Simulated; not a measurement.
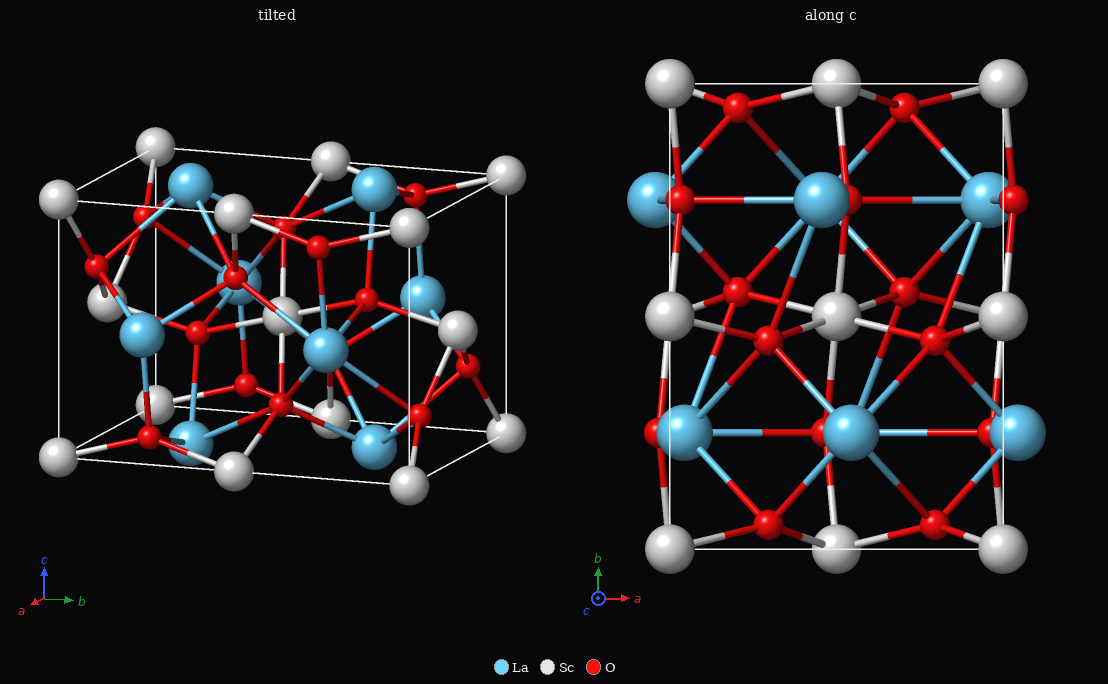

Shown here is a ball-and-stick view of the crystal, taken slightly off an axis and along the c axis. The conventional unit cell is drawn as a box.

LaScO$_{3}$, space group Pnma (No. 62), a = 5.796 Å, b = 8.096 Å, c = 5.678 Å, α = 90.00°, β = 90.00°, γ = 90.00°. Provenance: a structure listed in the Materials Project. Earlier steps of the study may have refined or changed the cell and positions. It went into a calculation with the program.

This one geometry was computed with an electronic-structure code (DFT, plane waves, PAW) at five levels of theory: HSE06, PBE0, r2SCAN, PBE with spin-orbit coupling and PBE. It was relaxed beforehand with r2SCAN.

Q: Which level gives the highest pressure at this volume, and what does that say about its equilibrium volume?

A: Highest: PBE with spin-orbit coupling (2.4 GPa) and PBE (2.4 GPa), which points to the largest equilibrium volume. Lowest, with the smallest volume: HSE06 (-1.1 GPa) and PBE0 (-1.1 GPa). Levels within 0.5 GPa of each other can't be told apart.

Q: How does the band gap change with the level of theory?

A: PBE with spin-orbit coupling: a gap of 3.92 eV, direct; PBE: a gap of 3.93 eV, direct; r2SCAN: a gap of 4.50 eV, direct; HSE06: a gap of 5.85 eV, direct; PBE0: a gap of 6.61 eV, direct.

Q: Collect the results in a table.

A:
| level | cutoff (eV) | k-mesh of the run's cell | gap (eV) | pressure (GPa) |
| --- | --- | --- | --- | --- |
| HSE06 | 420 | 4×2×4 | 5.85 | -1.1 |
| PBE0 | 420 | 4×2×4 | 6.61 | -1.1 |
| r2SCAN | 500 | 4×4×4 | 4.50 | 0.0 |
| PBE with spin-orbit coupling | 420 | 4×4×4 | 3.92 | 2.4 |
| PBE | 420 | 4×4×4 | 3.93 | 2.4 |

Gaps are taken on the k-mesh, the band path or extra points of each run.

Run times: 5 timed runs behind this (inputs of 20 atoms) took 14 s to 2.8 min of wall time each (median 28 s), on one NVIDIA H100 GPU, with 4 threads of AMD EPYC 7R13 (Zen 3). Among them: r2SCAN single point, 22 s; PBE band structure, 28 s; PBE0 single point, 2.3 min; HSE06 single point, 2.8 min. The times give a sense of scale, and aren't a controlled comparison. The hosts were shared with other jobs. The program was a development build.
